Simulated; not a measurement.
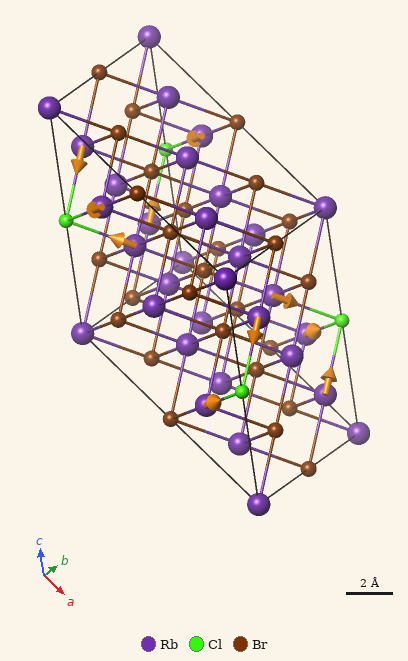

This is a relaxation of a defect cell of composition Rb$_{16}$Br$_{15}$Cl. The starting structure is drawn; orange arrows show the displacements, magnified 20 times.

A ball-and-stick model of the cell of the calculation, seen slightly off an axis.

Case: Cl on a Br site (b), charge +0, atoms relaxed at the host's cell.

Method: DFT PBE, scalar-relativistic, plane waves, PAW.

Input file:
```yaml
crystal:
  lattice:
    - [-7.0128668368, 7.0128668368, -7.0128668368]
    - [-7.0128668368, -7.0128668368, 7.0128668368]
    - [7.0128668368, 7.0128668368, 7.0128668368]
  atoms:
    - { symbol: Rb, position: [0.25, 0.25, 0.5] }
    - { symbol: Rb, position: [0.0, 0.5, 0.5] }
    - { symbol: Rb, position: [0.0, 0.25, 0.75] }
    - { symbol: Rb, position: [0.75, 0.75, 0.5] }
    - { symbol: Rb, position: [0.75, 0.5, 0.75] }
    - { symbol: Rb, position: [0.75, 0.25, 0.0] }
    - { symbol: Rb, position: [0.5, 0.0, 0.5] }
    - { symbol: Rb, position: [0.5, 0.75, 0.75] }
    - { symbol: Rb, position: [0.5, 0.5, 0.0] }
    - { symbol: Rb, position: [0.5, 0.25, 0.25] }
    - { symbol: Rb, position: [0.25, 0.0, 0.75] }
    - { symbol: Rb, position: [0.25, 0.75, 0.0] }
    - { symbol: Rb, position: [0.25, 0.5, 0.25] }
    - { symbol: Rb, position: [0.0, 0.0, 0.0] }
    - { symbol: Rb, position: [0.0, 0.75, 0.25] }
    - { symbol: Rb, position: [0.75, 0.0, 0.25] }
    - { symbol: Cl, position: [0.0, 0.0, 0.5] }
    - { symbol: Br, position: [0.75, 0.25, 0.5] }
    - { symbol: Br, position: [0.75, 0.0, 0.75] }
    - { symbol: Br, position: [0.5, 0.5, 0.5] }
    - { symbol: Br, position: [0.5, 0.25, 0.75] }
    - { symbol: Br, position: [0.5, 0.0, 0.0] }
    - { symbol: Br, position: [0.25, 0.75, 0.5] }
    - { symbol: Br, position: [0.25, 0.5, 0.75] }
    - { symbol: Br, position: [0.25, 0.25, 0.0] }
    - { symbol: Br, position: [0.25, 0.0, 0.25] }
    - { symbol: Br, position: [0.0, 0.75, 0.75] }
    - { symbol: Br, position: [0.0, 0.5, 0.0] }
    - { symbol: Br, position: [0.0, 0.25, 0.25] }
    - { symbol: Br, position: [0.75, 0.75, 0.0] }
    - { symbol: Br, position: [0.75, 0.5, 0.25] }
    - { symbol: Br, position: [0.5, 0.75, 0.25] }
  host:
    lattice:
      - [0.0, 3.5064334184, 3.5064334184]
      - [3.5064334184, 0.0, 3.5064334184]
      - [3.5064334184, 3.5064334184, 0.0]
    atoms:
      - { symbol: Rb, position: [0.0, 0.0, 0.0] }
      - { symbol: Br, position: [0.5, 0.5, 0.5] }
basis:
  ecutwfc: 420
  xc_grid: 2
kpoints:
  mp_grid: { grid: [2, 2, 2], shift: [0.5, 0.5, 0.5] }
hamiltonian:
  xc: pbe
scf:
  occupations: { method: gaussian, width: 0.01 }
output:
  forces: true
  stress: false
  eigenvalues: true
  charged_corrections:
    defect_position: [0.0, 0.0, 0.5]
    epsilon: [[5.6602, 0.0, 0.0], [0.0, 5.6602, 0.0], [0.0, 0.0, 5.6602]]
relax:
  adjacent_minimum: "off"
  f_tol: 0.025
  max_steps: 45
```

Run as
```bash
dft run input.yaml --threads 4 --pin off --max-ram 6144MiB --backend cpu --events-out ev --progress --plain --runs-dir out
```

### Atoms of which element are displaced furthest, and by how much?

Rubidium: up to 0.069 Å, against 0.013 Å for bromine.

### What happened in the run?

Over 2 geometry steps the energy falls by 22.1 meV per cell of the calculation. The largest force component goes from 0.11 to 0.0013 eV/Å. The largest moves, 0.069 Å, are those of Rb1, Rb3, Rb4, Rb11, Rb15 and Rb16. Rb3 goes along [0 −1 −1]. By element the largest moves are Rb 0.069 Å, Br 0.013 Å. Cl stays in place. The lattice vectors keep their values. Near-neighbour distances that change, for instance: Rb11–Cl17 3.506 → 3.438 Å, Rb11–Br22 3.506 → 3.575 Å, Rb10–Br18 3.506 → 3.516 Å, Rb11–Br21 3.506 → 3.498 Å. Cost: 31 s on 4 threads of Arm Neoverse V1, with other jobs on the host, peak memory 2.4 GiB.
